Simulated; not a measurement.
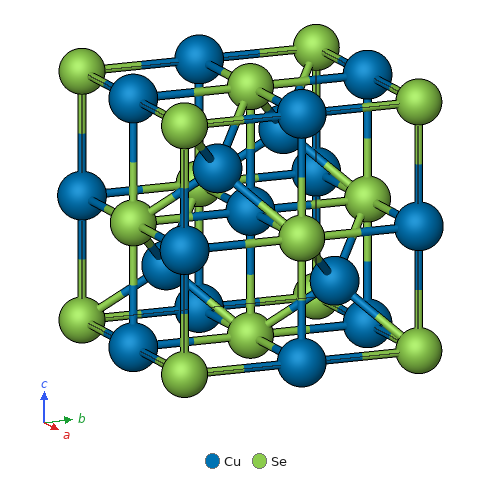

The image is a ball-and-stick drawing of a crystal, viewed slightly off an axis. The parallelepiped is the conventional unit cell.

The box has a = 5.78 Å, b = 5.78 Å, c = 5.78 Å, α = 90.00°, β = 90.00°, γ = 90.00°.

Question: Determine the stoichiometry.

Answer: Cu₂Se. The cell holds 8 Cu, 4 Se, counting shared atoms by their share.

Question: What lattice type does the structure have?

Answer: Face-centred cubic.

Question: What is the Hermann-Mauguin symbol of the space group?

Answer: F-43m (No. 216), with Cu on 4b, Cu on 4c and Se on 4a.

Question: What extended units do the bonds make?

Answer: The bonds build a three-dimensional framework.

Starting structure: a structure listed in the Materials Project. Earlier steps of the study may have refined or changed the cell and positions. It went into a calculation with the program.

At this level of theory the cell isn't at rest (stretched, at -5 GPa), so its distances can differ from those at equilibrium, the more so the softer the solid.

Cost: the run behind this (3 atoms in its input) took 46 s of wall time on one thread (processor not recorded). The command was `dft run input.yaml --threads 1 --pin off --max-ram 3072MiB --backend cpu --events-out ev --progress --plain --runs-dir out`. The program was a development build.
